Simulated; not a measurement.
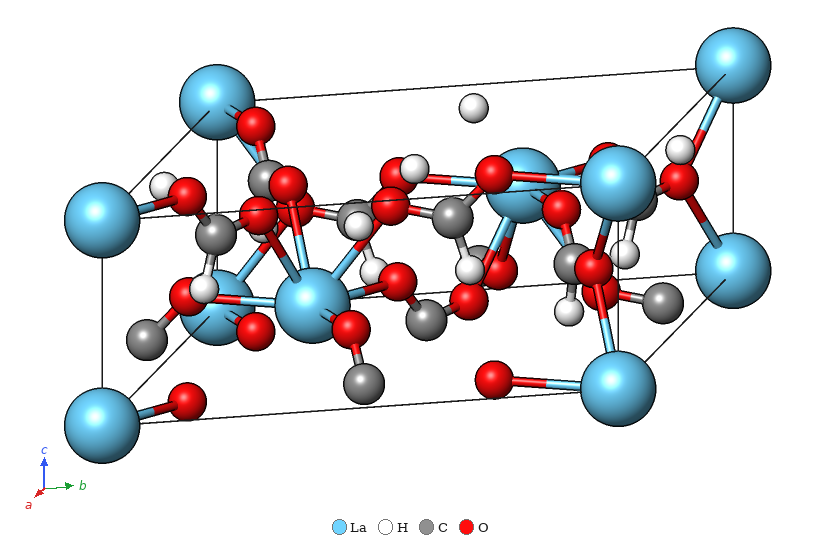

Ball-and-stick representation of a periodic structure, projected slightly off an axis. One conventional unit cell is outlined, and atoms on its boundary appear in each equivalent place.

The cell measures a = 10.73 Å, b = 10.73 Å, c = 4.17 Å, α = 90.00°, β = 90.00°, γ = 120.00°.

Bond cut-offs: C–H up to 1.37 Å, C–O up to 1.65 Å, La–O up to 3.22 Å (cut-off distances).

The composition is LaH3C3O6.

### Which of the Bravais lattices applies?

Rhombohedral (trigonal R) lattice; the crystal system is trigonal.

### How is H coordinated?

One C at about 1.1 Å.

### What lies around C?

Each C has two O and one H in a distorted trigonal planar arrangement (about 1.3 Å to O, 1.1 Å to H).

### What is the topology of the bonding, in broad terms?

The bonds build a three-dimensional framework.

Origin of the cell: a structure listed in the Materials Project. The structure drawn was relaxed with DFT, r2SCAN, plane waves, PAW.

The r2SCAN relaxation behind this (13 atoms in its input) took 15 s (wall time) on one NVIDIA H100 GPU, with 2 threads of AMD EPYC 7R13 (Zen 3). The host was shared, and the program was a development build.
